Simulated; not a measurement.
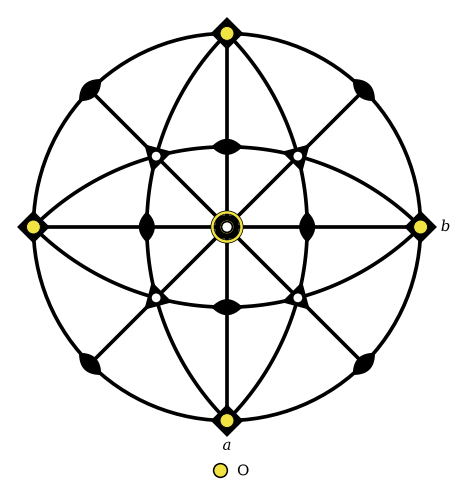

Crystal: Ba2FeMoO6, coordinates from a relaxation with the program, DFT r2SCAN, scalar-relativistic, plane waves, PAW. Directions from one iron atom at (1/2, 0, 0) to its bonded neighbours, in stereographic projection down c (filled: above the plane of the page or in it, open: below). Geometry calculated from the standardised cell; symmetry tolerance 0.002 Å.

Neighbours are counted up to 2.42 Å for O; other elements are left out. The symmetry elements of the site are drawn in: heavy lines are mirror planes (a heavy rim: a mirror in the plane of the page); lens, triangle, square and hexagon are 2-, 3-, 4- and 6-fold axes, a lens in an open square is −4, a triangle in an open hexagon −6; thin dashed diameters join the ends of axes that lie in the page; a small open circle marks inversion.

```yaml
crystal:
  lattice:
    - [8.06488, 0.00000, 0.00000]
    - [0.00000, 8.06488, 0.00000]
    - [0.00000, 0.00000, 8.06488]
  atoms:
    - { symbol: Ba, position: [0.25000, 0.75000, 0.75000] }
    - { symbol: Ba, position: [0.25000, 0.25000, 0.75000] }
    - { symbol: Fe, position: [0.50000, 0.00000, 0.00000] }
    - { symbol: Mo, position: [0.00000, 0.00000, 0.00000] }
    - { symbol: O, position: [0.24233, 0.00000, 0.00000] }
    - { symbol: O, position: [0.50000, 0.74233, 0.00000] }
    - { symbol: O, position: [0.75767, 0.00000, 0.00000] }
    - { symbol: O, position: [0.50000, 0.25767, 0.00000] }
    - { symbol: O, position: [0.50000, 0.00000, 0.74233] }
    - { symbol: O, position: [0.00000, 0.00000, 0.75767] }
    - { symbol: Ba, position: [0.25000, 0.25000, 0.25000] }
    - { symbol: Ba, position: [0.25000, 0.75000, 0.25000] }
    - { symbol: Fe, position: [0.50000, 0.50000, 0.50000] }
    - { symbol: Mo, position: [0.00000, 0.50000, 0.50000] }
    - { symbol: O, position: [0.24233, 0.50000, 0.50000] }
    - { symbol: O, position: [0.50000, 0.24233, 0.50000] }
    - { symbol: O, position: [0.75767, 0.50000, 0.50000] }
    - { symbol: O, position: [0.50000, 0.75767, 0.50000] }
    - { symbol: O, position: [0.50000, 0.50000, 0.24233] }
    - { symbol: O, position: [0.00000, 0.50000, 0.25767] }
    - { symbol: Ba, position: [0.75000, 0.75000, 0.25000] }
    - { symbol: Ba, position: [0.75000, 0.25000, 0.25000] }
    - { symbol: Fe, position: [0.00000, 0.00000, 0.50000] }
    - { symbol: Mo, position: [0.50000, 0.00000, 0.50000] }
    - { symbol: O, position: [0.74233, 0.00000, 0.50000] }
    - { symbol: O, position: [0.00000, 0.74233, 0.50000] }
    - { symbol: O, position: [0.25767, 0.00000, 0.50000] }
    - { symbol: O, position: [0.00000, 0.25767, 0.50000] }
    - { symbol: O, position: [0.00000, 0.00000, 0.24233] }
    - { symbol: O, position: [0.50000, 0.00000, 0.25767] }
    - { symbol: Ba, position: [0.75000, 0.25000, 0.75000] }
    - { symbol: Ba, position: [0.75000, 0.75000, 0.75000] }
    - { symbol: Fe, position: [0.00000, 0.50000, 0.00000] }
    - { symbol: Mo, position: [0.50000, 0.50000, 0.00000] }
    - { symbol: O, position: [0.74233, 0.50000, 0.00000] }
    - { symbol: O, position: [0.00000, 0.24233, 0.00000] }
    - { symbol: O, position: [0.25767, 0.50000, 0.00000] }
    - { symbol: O, position: [0.00000, 0.75767, 0.00000] }
    - { symbol: O, position: [0.00000, 0.50000, 0.74233] }
    - { symbol: O, position: [0.50000, 0.50000, 0.75767] }
```

### How many neighbours are there, and at what angles?

6: 6 O at 2.08 Å. Angles between bonds: 90° (12×), 180° (3×).

### What is the site's symmetry in the crystal?

Point group m-3m (Oh), order 48: three fourfold axes, four threefold axes, six twofold axes, nine mirror planes, an inversion centre. In No. 225, Fm-3m this is Wyckoff position 4b.

Timing: a run of the r2SCAN cell relaxation behind this (10 atoms in its input) took 2.1 min (wall time) on 2 threads of Intel Xeon Platinum 8488C (Sapphire Rapids), with a peak memory of 1.2 GiB. Command: `dft run input.yaml --threads 2 --pin off --max-ram 5120MiB --backend cpu --events-out ev --progress --plain --runs-dir out`. The host was shared, and the program was a development build.
